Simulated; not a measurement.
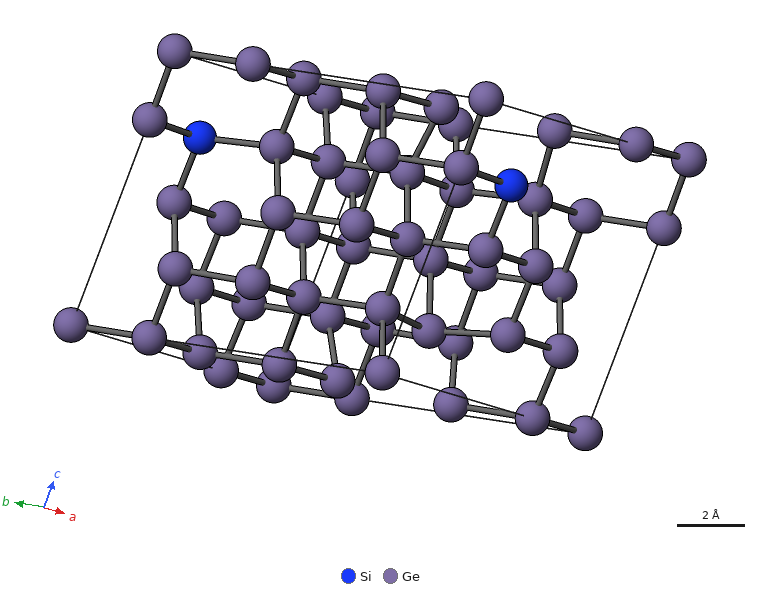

*The structure as given in the input (ball-and-stick view of the cell of the calculation, seen at an oblique angle).*

Nudged elastic band of Ge30Si (part 1 of 3)

- system: Ge30Si (defect cell, 31 atoms in the cell)
- method: DFT PBE, scalar-relativistic, plane waves, PAW, no spin polarisation

The structure derives from an entry of the Crystallography Open Database.

### Input
```yaml
crystal:
  lattice:
    - [5.7610728608, 5.7610728608, -5.7610728608]
    - [-5.7610728608, -5.7610728608, -5.7610728608]
    - [-5.7610728608, 5.7610728608, 5.7610728608]
  atoms:
    - { symbol: Si, position: [0.2422320865, -0.0077679135, 0.7422320865] }
    - { symbol: Ge, position: [0.5029897047, 0.7529269368, 0.7539324379] }
    - { symbol: Ge, position: [0.7477385622, 0.4977385622, 0.7485978591] }
    - { symbol: Ge, position: [0.7477385622, -0.0014021409, 0.2477385622] }
    - { symbol: Ge, position: [0.0029269368, 0.0039324379, 0.0029897047] }
    - { symbol: Ge, position: [0.2539324379, 0.7529269368, 0.0029897047] }
    - { symbol: Ge, position: [0.5021971531, 0.4728165536, 0.0021971531] }
    - { symbol: Ge, position: [0.7228165536, 0.2521971531, 0.0021971531] }
    - { symbol: Ge, position: [0.0029269368, 0.2529897047, 0.7539324379] }
    - { symbol: Ge, position: [0.5029897047, 0.0039324379, 0.5029269368] }
    - { symbol: Ge, position: [0.7516238971, 0.749158463, 0.499158463] }
    - { symbol: Ge, position: [-0.000841537, 0.749158463, 0.2516238971] }
    - { symbol: Ge, position: [0.2485978591, 0.4977385622, 0.2477385622] }
    - { symbol: Ge, position: [0.5021971531, 0.2521971531, 0.2228165536] }
    - { symbol: Ge, position: [-0.000841537, 0.5016238971, 0.499158463] }
    - { symbol: Ge, position: [0.2539324379, 0.2529897047, 0.5029269368] }
    - { symbol: Ge, position: [0.2580556422, 0.5003142941, 0.0015694005] }
    - { symbol: Ge, position: [0.7503142941, 0.0080556422, 0.0015694005] }
    - { symbol: Ge, position: [0.7452490913, 0.4952490913, 0.4937756296] }
    - { symbol: Ge, position: [-0.0062243704, 0.4952490913, 0.2452490913] }
    - { symbol: Ge, position: [0.2580556422, 0.2515694005, 0.2503142941] }
    - { symbol: Ge, position: [0.5015694005, 0.0080556422, 0.2503142941] }
    - { symbol: Ge, position: [0.7452490913, 0.7437756296, 0.2452490913] }
    - { symbol: Ge, position: [0.0001710153, 0.7501710153, 0.0001632924] }
    - { symbol: Ge, position: [0.5015694005, 0.5003142941, 0.7580556422] }
    - { symbol: Ge, position: [0.7503142941, 0.2515694005, 0.7580556422] }
    - { symbol: Ge, position: [0.0001710153, 0.2501632924, 0.5001710153] }
    - { symbol: Ge, position: [0.2530699206, 0.0030699206, 0.5060454382] }
    - { symbol: Ge, position: [0.5001632924, 0.7501710153, 0.5001710153] }
    - { symbol: Ge, position: [0.0060454382, 0.0030699206, 0.7530699206] }
    - { symbol: Ge, position: [0.2530699206, 0.7560454382, 0.7530699206] }
basis:
  ecutwfc: 420
  xc_grid: 2
kpoints:
  mp_grid: { grid: [3, 3, 3], shift: [0.0, 0.0, 0.0] }
hamiltonian:
  xc: pbe
scf:
  occupations: { method: gaussian, width: 0.1 }
output:
  forces: true
neb:
  images: 5
  f_tol: 0.05
  max_iterations: 70
  order_check: false
  final_atoms:
    - { symbol: Si, position: [0.5077678862, 0.2577678862, 1.0077678862] }
    - { symbol: Ge, position: [0.4919443568, 0.7496856812, 0.7484305927] }
    - { symbol: Ge, position: [0.7498289979, 0.4998289979, 0.7498366953] }
    - { symbol: Ge, position: [0.7498289979, -0.0001633047, 0.2498289979] }
    - { symbol: Ge, position: [-0.0003143188, -0.0015694073, -0.0080556432] }
    - { symbol: Ge, position: [0.2484305927, 0.7496856812, -0.0080556432] }
    - { symbol: Ge, position: [0.4969300564, 0.4939545497, -0.0030699436] }
    - { symbol: Ge, position: [0.7439545497, 0.2469300564, -0.0030699436] }
    - { symbol: Ge, position: [-0.0003143188, 0.2419443568, 0.7484305927] }
    - { symbol: Ge, position: [0.4919443568, -0.0015694073, 0.4996856812] }
    - { symbol: Ge, position: [0.7562243832, 0.7547509471, 0.5047509471] }
    - { symbol: Ge, position: [0.0047509471, 0.7547509471, 0.2562243832] }
    - { symbol: Ge, position: [0.2498366953, 0.4998289979, 0.2498289979] }
    - { symbol: Ge, position: [0.4969300564, 0.2469300564, 0.2439545497] }
    - { symbol: Ge, position: [0.0047509471, 0.5062243832, 0.5047509471] }
    - { symbol: Ge, position: [0.2484305927, 0.2419443568, 0.4996856812] }
    - { symbol: Ge, position: [0.2470102822, 0.4970730363, -0.0039324225] }
    - { symbol: Ge, position: [0.7470730363, -0.0029897178, -0.0039324225] }
    - { symbol: Ge, position: [0.7508415361, 0.5008415361, 0.4983761] }
    - { symbol: Ge, position: [-0.0016239, 0.5008415361, 0.2508415361] }
    - { symbol: Ge, position: [0.2470102822, 0.2460675775, 0.2470730363] }
    - { symbol: Ge, position: [0.4960675775, -0.0029897178, 0.2470730363] }
    - { symbol: Ge, position: [0.7508415361, 0.7483761, 0.2508415361] }
    - { symbol: Ge, position: [0.0022614372, 0.7522614372, 0.001402132] }
    - { symbol: Ge, position: [0.4960675775, 0.4970730363, 0.7470102822] }
    - { symbol: Ge, position: [0.7470730363, 0.2460675775, 0.7470102822] }
    - { symbol: Ge, position: [0.0022614372, 0.251402132, 0.5022614372] }
    - { symbol: Ge, position: [0.2478028915, -0.0021971085, 0.5271834676] }
    - { symbol: Ge, position: [0.501402132, 0.7522614372, 0.5022614372] }
    - { symbol: Ge, position: [0.0271834676, -0.0021971085, 0.7478028915] }
    - { symbol: Ge, position: [0.2478028915, 0.7771834676, 0.7478028915] }
```

Machine: 4 threads of Arm Neoverse V2, 24 GiB of memory available, shared host.

Launch command:
```bash
dft run input.yaml --threads 4 --pin off --max-ram 10240MiB --backend cpu --events-out ev --progress --plain --runs-dir out
```

### Log
```
Warning: neb: disabling space-group detection — the band's intermediate images generally break the endpoint symmetry, so no spatial operation reduces the k-mesh or symmetrises the density, except that a semilocal band can use its path's symmetry ahead of convergence; time reversal is kept, so that k and −k are solved as one point where they differ and the mesh holds both, and exact exchange and, on two spinor components, a DFT+U term hold to it where the run has them: on two components no moment then forms, and a state that bears one, which a typed moment (crystal.atoms[].spin; refused beside efield: under a hybrid functional) reaches, can lie lower, under hf by electronvolts; crystal.symmetry.detect: false (a key that needs symmetry detection or time reversal refuses this as the deck is read) with time_reversal: false beside it drops time reversal too
Engine: dft, aarch64-unknown-linux-gnu
Pseudopotentials: kind: paw
Pseudopotential: Si, paw, valence charge 4, recommended cutoff 420 eV (normal), Si.paw
Pseudopotential: Ge, paw, valence charge 14, recommended cutoff 420 eV (normal), Ge.paw
Functional definition: PBE
  parameter kappa = 0.804
  parameter beta = 0.06672455060314922
  exchange = pbe_x(kappa = kappa, mu = beta*pi^2/3)
  correlation = pbe_c(beta = beta)
NEB image 0
Crystal: 31 atoms, lattice volume = 764.839 Å³
Basis set: ecut = 420 eV, 14915 PW (Γ), exchange–correlation on 144×144×144 points (8 copies of the dense FFT grid, shifted against one another)
Bands: 255, of which v1, the nominal top of the filled ones, is band 212 counted from 1 (211 counted from 0)
Symmetry: 1 space group operations
k-points: 14 of 27 (time reversal used)
Non-local potential: Si, projectors of the file, l = 0: 2, l = 1: 2, l = 2: 2
Non-local potential: Ge, projectors of the file, l = 0: 2, l = 1: 2, l = 2: 3, l = 3: 1
PAW form: soft (Blöchl's): semilocal exchange-correlation on the pseudo side does not see the compensation charge
PAW one-centre angular grid: Si, 110 points (default); XC on 64 Gauss nodes
PAW one-centre angular grid: Ge, 590 points (default); XC on 64 Gauss nodes
Initial density: superposition of atomic densities (neutral atoms: chi_scale 0, normalization atom), corrected by the library's trained network
Initial wavefunctions: pseudopotential atomic-orbital guess
Functional: x = pbe(κ = 0.804, μ = 0.2195149727645171), c = pbe(β = 0.06672455060314922)
SCF iter   1: F=—  HF=-129482.480858 eV  |F-HF|=—  |Δ(HF+E_count)|=         —  Δρ=3.26e-3  dr2=2.50e-1  ethr=1.77e-3  ⟨swp⟩=5.9  Hψ=12721  notcnv=0  defer=6
preconditioner: auto → LDOS  [metal: Δε(μ)=0.054 eV  Ē_g=21.917 eV  σ=0.100 eV  W_gap=0.28  n_scr=200 (ndim 8)  ℏωp=27.6 eV  f_vac=0.076  D(μ)=8.46/eV (n_scr^D=42)  β→1.0]
SCF iter   2: F=—  HF=-129482.445754 eV  |F-HF|=—  |Δ(HF+E_count)|=   3.51e-2  Δρ=1.70e-3  dr2=8.58e-2  ethr=5.91e-5  ⟨swp⟩=2.0  Hψ=4743  notcnv=0  defer=135
SCF iter   3: F=—  HF=-129482.433770 eV  |F-HF|=—  |Δ(HF+E_count)|=   1.20e-2  Δρ=5.76e-4  dr2=7.91e-3  ethr=2.02e-5  ⟨swp⟩=2.0  Hψ=4480  notcnv=0  defer=135
SCF iter   4: F=—  HF=-129482.432749 eV  |F-HF|=—  |Δ(HF+E_count)|=   1.02e-3  Δρ=2.64e-4  dr2=2.29e-3  ethr=1.86e-6  ⟨swp⟩=2.9  Hψ=6422  notcnv=0  defer=135
SCF iter   5: F=—  HF=-129482.432443 eV  |F-HF|=—  |Δ(HF+E_count)|=   3.06e-4  Δρ=1.29e-4  dr2=4.48e-4  ethr=5.41e-7  ⟨swp⟩=2.0  Hψ=3737  notcnv=0  defer=135
SCF iter   6: F=—  HF=-129482.432394 eV  |F-HF|=—  |Δ(HF+E_count)|=   4.80e-5  Δρ=4.93e-5  dr2=5.85e-5  ethr=1.06e-7  ⟨swp⟩=2.0  Hψ=3775  notcnv=0  defer=135
SCF iter   7: F=—  HF=-129482.432202 eV  |F-HF|=—  |Δ(HF+E_count)|=   1.93e-4  Δρ=1.46e-5  dr2=2.59e-6  ethr=1.38e-8  ⟨swp⟩=2.0  Hψ=5024  notcnv=0  defer=77
SCF iter   8: F=—  HF=-129482.432203 eV  |F-HF|=—  |Δ(HF+E_count)|=   9.27e-7  Δρ=4.50e-6  dr2=2.53e-7  ethr=6.11e-10  ⟨swp⟩=2.0  Hψ=5894  notcnv=0  defer=77
SCF iter   9: F=-129482.432203 eV  HF=-129482.432203 eV  |F-HF|=1.03e-8  |Δ(HF+E_count)|=   4.45e-8  Δρ=1.58e-6  dr2=2.08e-8  ethr=2.36e-11  ⟨swp⟩=4.0  Hψ=10415  notcnv=0
SCF 1 converged in 9 iterations: F = -129482.432203 eV  dr2 = 2.08e-8
  greatest PAW one-centre occupation: 0.998 electrons in one spin orbital (limit 2), on the Ge atom at site 13 (counted from 0), in its partial waves of l = 2
NSCF: frozen V_eff on 14 k-points
NEB image 6
SCF iter   1: F=—  HF=-129482.480845 eV  |F-HF|=—  |Δ(HF+E_count)|=         —  Δρ=3.26e-3  dr2=2.50e-1  ethr=1.77e-3  ⟨swp⟩=5.9  Hψ=12666  notcnv=0  defer=13
SCF iter   2: F=—  HF=-129482.445759 eV  |F-HF|=—  |Δ(HF+E_count)|=   3.51e-2  Δρ=1.70e-3  dr2=8.58e-2  ethr=5.91e-5  ⟨swp⟩=2.0  Hψ=4743  notcnv=0  defer=152
SCF iter   3: F=—  HF=-129482.433779 eV  |F-HF|=—  |Δ(HF+E_count)|=   1.20e-2  Δρ=5.76e-4  dr2=7.91e-3  ethr=2.02e-5  ⟨swp⟩=2.0  Hψ=4480  notcnv=0  defer=152
SCF iter   4: F=—  HF=-129482.432753 eV  |F-HF|=—  |Δ(HF+E_count)|=   1.03e-3  Δρ=2.64e-4  dr2=2.29e-3  ethr=1.86e-6  ⟨swp⟩=2.9  Hψ=6422  notcnv=0  defer=152
SCF iter   5: F=—  HF=-129482.432455 eV  |F-HF|=—  |Δ(HF+E_count)|=   2.98e-4  Δρ=1.29e-4  dr2=4.48e-4  ethr=5.41e-7  ⟨swp⟩=2.0  Hψ=3737  notcnv=0  defer=152
SCF iter   6: F=—  HF=-129482.432391 eV  |F-HF|=—  |Δ(HF+E_count)|=   6.38e-5  Δρ=4.93e-5  dr2=5.86e-5  ethr=1.06e-7  ⟨swp⟩=2.0  Hψ=3775  notcnv=0  defer=152
SCF iter   7: F=—  HF=-129482.432202 eV  |F-HF|=—  |Δ(HF+E_count)|=   1.89e-4  Δρ=1.46e-5  dr2=2.59e-6  ethr=1.38e-8  ⟨swp⟩=2.0  Hψ=5024  notcnv=0  defer=95
SCF iter   8: F=—  HF=-129482.432203 eV  |F-HF|=—  |Δ(HF+E_count)|=   9.26e-7  Δρ=4.50e-6  dr2=2.53e-7  ethr=6.12e-10  ⟨swp⟩=2.0  Hψ=5897  notcnv=0  defer=95
SCF iter   9: F=-129482.432203 eV  HF=-129482.432203 eV  |F-HF|=1.05e-8  |Δ(HF+E_count)|=   4.42e-8  Δρ=1.58e-6  dr2=2.09e-8  ethr=2.36e-11  ⟨swp⟩=4.0  Hψ=10415  notcnv=0
SCF 2 converged in 9 iterations: F = -129482.432203 eV  dr2 = 2.09e-8
[... from here on the iterations of each SCF are left out, up to the last one ...]
NSCF: frozen V_eff on 14 k-points
NEB end point (image 0): max|allowed force component| = 2.607e-3 eV/Å (the criterion of neb.relax_end_points is 1.000e-2)
NEB end point (image 6): max|allowed force component| = 2.609e-3 eV/Å (the criterion of neb.relax_end_points is 1.000e-2)
NEB image 1
preconditioner: auto → LDOS  [metal: Δε(μ)=0.086 eV  Ē_g=21.907 eV  σ=0.100 eV  W_gap=0.39  n_scr=200 (ndim 8)  ℏωp=27.6 eV  f_vac=0.075  D(μ)=14.54/eV (n_scr^D=78)  β→1.0]
SCF 3 converged in 9 iterations: F = -129482.324079 eV  dr2 = 6.04e-8
NEB image 2
preconditioner: auto → LDOS  [metal: Δε(μ)=0.052 eV  Ē_g=21.883 eV  σ=0.100 eV  W_gap=0.29  n_scr=200 (ndim 8)  ℏωp=27.6 eV  f_vac=0.073  D(μ)=16.69/eV (n_scr^D=86)  β→1.0]
SCF 4 converged in 9 iterations: F = -129481.961548 eV  dr2 = 1.80e-8
NEB image 3
preconditioner: auto → LDOS  [metal: Δε(μ)=0.054 eV  Ē_g=21.879 eV  σ=0.100 eV  W_gap=0.28  n_scr=200 (ndim 8)  ℏωp=27.6 eV  f_vac=0.073  D(μ)=15.45/eV (n_scr^D=86)  β→1.0]
SCF 5 converged in 8 iterations: F = -129481.721724 eV  dr2 = 3.16e-8
NEB image 4
SCF 6 converged in 9 iterations: F = -129481.961548 eV  dr2 = 1.80e-8
NEB image 5
SCF 7 converged in 9 iterations: F = -129482.324079 eV  dr2 = 5.76e-8
NEB iter   1: max|band force component| = 5.205e-1 eV/Å  barrier→ = 0.7105 eV  barrier← = 0.7105 eV  Δτ_max = 0.1461 Å  (62 SCF iters)
NEB image 1
Initial density: handed on by an earlier stage of this run
Initial wavefunctions: those handed on with the density
preconditioner: auto → LDOS  [metal: Δε(μ)=0.031 eV  Ē_g=21.912 eV  σ=0.100 eV  W_gap=0.18  n_scr=200 (ndim 8)  ℏωp=27.6 eV  f_vac=0.063  D(μ)=16.52/eV (n_scr^D=86)  β→1.0]
SCF 8 converged in 8 iterations: F = -129482.380878 eV  dr2 = 4.68e-8
NEB image 2
preconditioner: auto → LDOS  [metal: Δε(μ)=0.048 eV  Ē_g=21.884 eV  σ=0.100 eV  W_gap=0.26  n_scr=200 (ndim 8)  ℏωp=27.6 eV  f_vac=0.063  D(μ)=18.15/eV (n_scr^D=134)  β→1.0]
SCF 9 converged in 9 iterations: F = -129482.198209 eV  dr2 = 4.40e-8
NEB image 3
preconditioner: auto → LDOS  [metal: Δε(μ)=0.038 eV  Ē_g=21.865 eV  σ=0.100 eV  W_gap=0.21  n_scr=200 (ndim 8)  ℏωp=27.6 eV  f_vac=0.063  D(μ)=12.99/eV (n_scr^D=78)  β→1.0]
SCF 10 converged in 8 iterations: F = -129482.082268 eV  dr2 = 7.44e-8
NEB image 4
SCF 11 converged in 9 iterations: F = -129482.198209 eV  dr2 = 4.40e-8
NEB image 5
SCF 12 converged in 8 iterations: F = -129482.380878 eV  dr2 = 4.68e-8
NEB iter   2: max|band force component| = 1.543e-1 eV/Å  barrier→ = 0.3499 eV  barrier← = 0.3499 eV  CI = image 3  Δτ_max = 0.0678 Å  (42 SCF iters)
NEB image 1
preconditioner: auto → LDOS  [metal: Δε(μ)=0.025 eV  Ē_g=21.906 eV  σ=0.100 eV  W_gap=0.14  n_scr=200 (ndim 8)  ℏωp=27.6 eV  f_vac=0.063  D(μ)=17.27/eV (n_scr^D=86)  β→1.0]
SCF 13 converged in 7 iterations: F = -129482.377599 eV  dr2 = 2.29e-8
NEB image 2
preconditioner: auto → LDOS  [metal: Δε(μ)=0.030 eV  Ē_g=21.876 eV  σ=0.100 eV  W_gap=0.17  n_scr=200 (ndim 8)  ℏωp=27.6 eV  f_vac=0.062  D(μ)=16.44/eV (n_scr^D=86)  β→1.0]
SCF 14 converged in 8 iterations: F = -129482.202784 eV  dr2 = 3.23e-8
NEB image 3
preconditioner: auto → LDOS  [metal: Δε(μ)=0.091 eV  Ē_g=21.852 eV  σ=0.100 eV  W_gap=0.48  n_scr=200 (ndim 8)  ℏωp=27.6 eV  f_vac=0.062  D(μ)=9.07/eV (n_scr^D=42)  β→1.0]
SCF 15 converged in 7 iterations: F = -129482.120609 eV  dr2 = 1.02e-8
NEB image 4
SCF 16 converged in 8 iterations: F = -129482.202784 eV  dr2 = 3.23e-8
NEB image 5
SCF 17 converged in 7 iterations: F = -129482.377599 eV  dr2 = 2.29e-8
NEB iter   3: max|band force component| = 4.315e-2 eV/Å  barrier→ = 0.3116 eV  barrier← = 0.3116 eV  CI = image 3  Δτ_max = 0.0173 Å  (37 SCF iters)
NEB image 3
iter 1 solved again at ethr=3.71e-7 eV; its pass at ethr=3.10e-3 eV (dr2=1.57e-3 eV) is discarded
SCF iter   1: F=—  HF=-129482.124894 eV  |F-HF|=—  |Δ(HF+E_count)|=         —  Δρ=5.89e-4  dr2=1.63e-3  ethr=3.71e-7  ⟨swp⟩=2.6  Hψ=12210  notcnv=0
preconditioner: auto → LDOS  [metal: Δε(μ)=0.078 eV  Ē_g=21.860 eV  σ=0.100 eV  W_gap=0.42  n_scr=200 (ndim 8)  ℏωp=27.6 eV  f_vac=0.061  D(μ)=10.07/eV (n_scr^D=54)  β→1.0]
SCF iter   2: F=—  HF=-129482.124861 eV  |F-HF|=—  |Δ(HF+E_count)|=   3.22e-5  Δρ=9.19e-5  dr2=1.16e-4  ethr=3.71e-7  ⟨swp⟩=2.0  Hψ=4228  notcnv=0
SCF iter   3: F=—  HF=-129482.124858 eV  |F-HF|=—  |Δ(HF+E_count)|=   3.44e-6  Δρ=6.15e-5  dr2=8.02e-5  ethr=2.74e-8  ⟨swp⟩=2.0  Hψ=6554  notcnv=0
SCF iter   4: F=—  HF=-129482.124671 eV  |F-HF|=—  |Δ(HF+E_count)|=   1.87e-4  Δρ=1.09e-5  dr2=1.14e-6  ethr=1.89e-8  ⟨swp⟩=3.0  Hψ=7102  notcnv=0
SCF iter   5: F=—  HF=-129482.124671 eV  |F-HF|=—  |Δ(HF+E_count)|=   3.02e-7  Δρ=3.84e-6  dr2=1.59e-7  ethr=2.69e-10  ⟨swp⟩=2.0  Hψ=6376  notcnv=0
SCF iter   6: F=-129482.124671 eV  HF=-129482.124671 eV  |F-HF|=2.50e-9  |Δ(HF+E_count)|=   7.03e-8  Δρ=7.72e-7  dr2=6.39e-9  ethr=2.36e-11  ⟨swp⟩=4.0  Hψ=10330  notcnv=0
SCF 18 converged in 6 iterations: F = -129482.124671 eV  dr2 = 6.39e-9
NEB image 1
NSCF: frozen V_eff on 14 k-points
NEB image 2
NSCF: frozen V_eff on 14 k-points
NEB image 4
NSCF: frozen V_eff on 14 k-points
NEB image 5
NSCF: frozen V_eff on 14 k-points
NEB image 3
NSCF: frozen V_eff on 14 k-points
the band table was solved once a step of the walk had ended and its energy, with any forces and stress, was formed, with the checks that follow a solve (10434 applications of the Hamiltonian). They found nothing against the state; the energy, forces and stress were not computed again (output.eigenvalues in the input reference)
NEB iter   4: max|band force component| = 4.536e-2 eV/Å  barrier→ = 0.3075 eV  barrier← = 0.3075 eV  CI = image 3  Δτ_max = 0.0000 Å  (6 SCF iters)
```

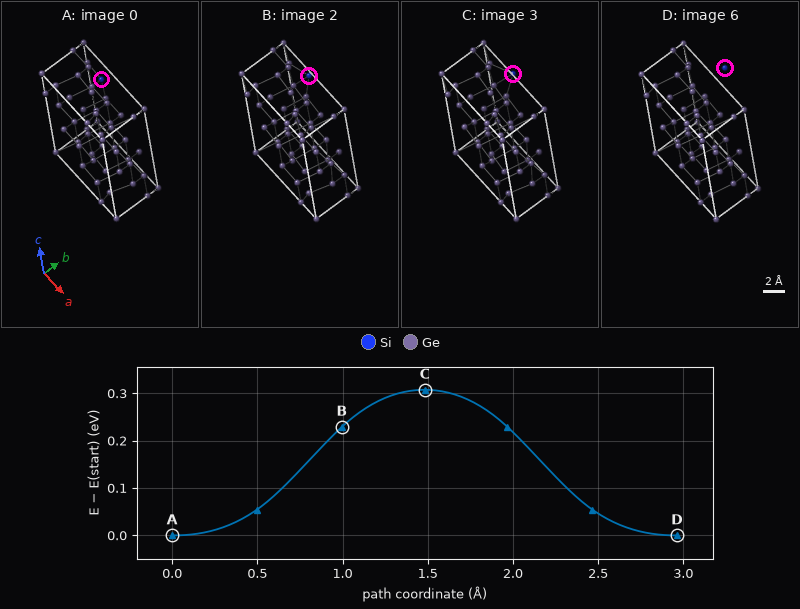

*Images of the last band (counted from 0; ball-and-stick, simulation cell, seen slightly off an axis), with the moving atom and its periodic copies ringed, above the energy along the path; the line is a cubic interpolation that uses the forces.*

The highest image is number 3, 0.308 eV above the start and 0.308 eV above the end (the climbing image); start and end have the same energy. The path is 2.96 Å long, and Si1 moves most (2.65 Å). The band converged in 4 iterations.

```
SCF converged after 6 iterations
Free energy (F): -129482.124671 eV
Harris-Foulkes:  -129482.124671 eV  (|F-HF|=2.50e-9)
Internal energy: -129482.074329 eV  (E = F + TS)
E sigma→0 (E₀):  -129482.099500 eV
Entropy (-TS):   -0.050342 eV (-1.624 meV/atom)
Fermi energy:    6.972140 eV
--- Per-component energies (eV) ---
  E_band       = -4908.919197
  E_kinetic    = 3341.537688
  E_local      = -76388.410306  (includes V_loc(G=0)·N_el)
  E_nonlocal   = 12550.355805
  E_hartree    = 33444.551554
  E_xc         = -2303.550841
  E_vxc        = -1958.885168  (∫ρ·V_xc dr)
  E_paw        = -61082.297916  (= ΣΔE_a)
  E_vpaw       = -9342.630629  (= ΣTr[D̂ρ^β])
  E_aug_tail   = 0.009779  (compensation charges beyond the density's cutoff)
  E_ewald      = -39044.270090
  E_smearing   = -0.050342  (= −TS)
  E_closure    = -0.000000  (closes the sum)
  Σ components = -129482.124671   (vs F -129482.124671, Δ=0.00e0)
```

Time and hardware: the PBE path search behind this (31 atoms in its input) took 32 min of wall time on 4 threads of Arm Neoverse V2. The machine was shared, and the program was a development build.
